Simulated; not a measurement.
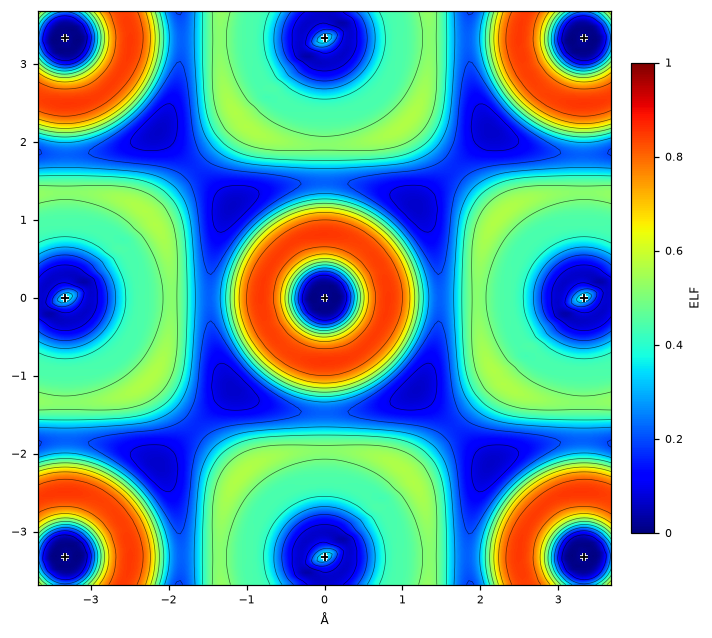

The electron localisation function on a plane through atoms (crosses mark nuclei in the plane).

These are results of DFT PBE, scalar-relativistic, plane waves, PAW, not measurements.

Candidates:
A. LaBi, a = 6.66 Å, b = 6.66 Å, c = 6.66 Å, α = 90.00°, β = 90.00°, γ = 90.00°. Space group Fm-3m.
B. W (slab), a = 5.51 Å, b = 5.51 Å, c = 23.75 Å, α = 90.00°, β = 90.00°, γ = 109.47°. Relaxed with some atoms or directions held in place (force components of up to 0.6 eV/Å remain).
C. Ru, a = 2.72 Å, b = 2.72 Å, c = 4.30 Å, α = 90.00°, β = 90.00°, γ = 120.00°. Space group P6₃/mmc; computed without spin polarisation.

### Which system is this?

Candidate A: LaBi on the (100) plane of the conventional cell, which holds La and Bi. La–Bi (3.33 Å): the ELF peaks at about 0.50 in the valence shell of Bi, 1.4 Å from its nucleus, and drops to about 0.20 between the two atoms: no shared electron pair shows on this line.

Wall times: PBE single point (2 atoms), 15 s on one thread of Arm Neoverse V2; PBE cell relaxation (2 atoms), 32 s on one thread of Arm Neoverse V1; PBE relaxation (16 atoms), 3.1 min on 4 threads of Intel Xeon at 2.7 GHz. This isn't a like-for-like benchmark. The hosts were shared, and the program was a development build.
